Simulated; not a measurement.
**C: density, localisation and related maps**

```
C
1.0
     4.85822    0.00000    0.00000
     0.00000    4.85822    0.00000
     0.00000    0.00000    4.85822
C
16
Direct
  0.83727 0.16273 0.16273
  0.33727 0.66273 0.66273
  0.33727 0.33727 0.33727
  0.83727 0.83727 0.83727
  0.16273 0.83727 0.16273
  0.66273 0.33727 0.66273
  0.16273 0.16273 0.83727
  0.66273 0.66273 0.33727
  0.33727 0.66273 0.33727
  0.83727 0.16273 0.83727
  0.16273 0.16273 0.16273
  0.66273 0.66273 0.66273
  0.66273 0.33727 0.33727
  0.16273 0.83727 0.83727
  0.33727 0.33727 0.66273
  0.83727 0.83727 0.16273
```

Space group Im-3m; a cell that goes back to a database of computed crystals (as listed there, or changed since), not necessarily the ambient phase.

These are results of DFT r2SCAN, scalar-relativistic, plane waves, PAW, not measurements.

In a PAW calculation such maps are meaningful between the atoms, not at the nuclei.

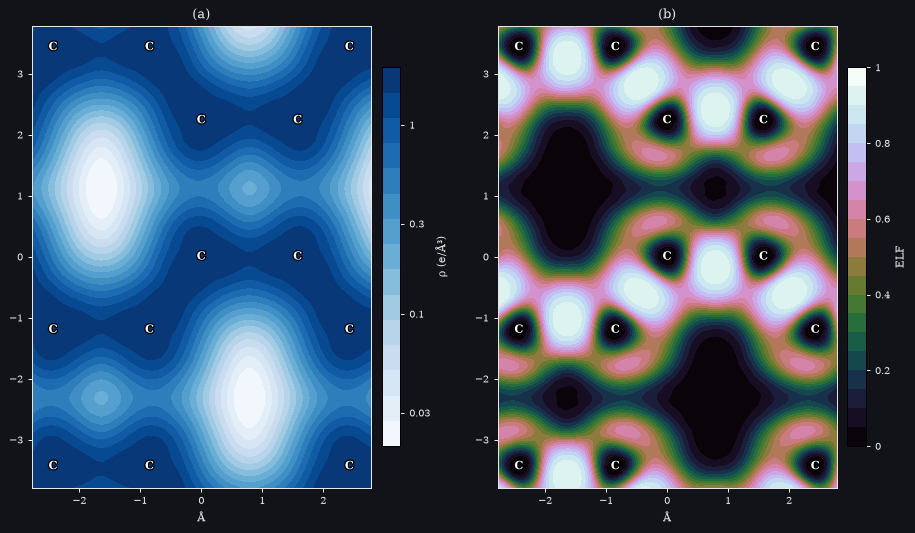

Figure 1. (a) valence charge density (pseudo); (b) ELF on the (101̄) plane of the conventional cell.

Read the bonding off the picture.

Answer. Atoms in the plane: C. C–C (1.47 Å): ρ is about 1.9 e/Å³ halfway; the ELF peaks at about 0.95 between the atoms (a covalent bond). C–C (1.58 Å): ρ at the midpoint is about 1.5 e/Å³; the ELF peaks at about 0.95 between the atoms; localised, covalent bonding. Between the atoms the lowest density in this plane is 0.02 e/Å³.

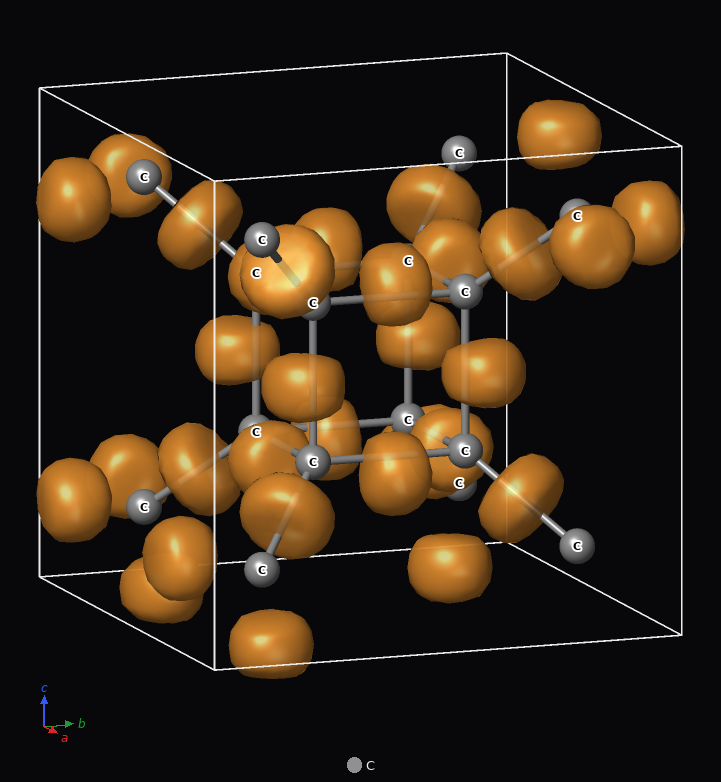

Figure 2. Isosurface of the ELF at 0.8 (orange), seen slightly off an axis. Only the valence region is drawn (cores and ρ < 0.01 e/Å³ removed). Sticks mark near contacts.

Describe the localisation domains.

Answer. The ELF exceeds this value in 32 regions between bonded C–C atoms (shared pairs), counted in one cell of 16 atoms. Regions shared between cells count once.

Does the calculation make it a metal, or give it a gap?

Answer. It is gapped, with a Kohn–Sham gap of 3.2 eV on the k-point mesh, an upper bound to the gap of this method.

Cost: a run of the r2SCAN cell relaxation behind this (8 atoms in its input) took 9.6 s of wall time on 2 threads of Arm Neoverse V2, with a peak memory of 0.49 GiB. Command: `dft run input.yaml --threads 2 --pin off --max-ram 5120MiB --backend cpu --events-out ev --progress --plain --runs-dir out`. The host was shared, and the program was a development build.
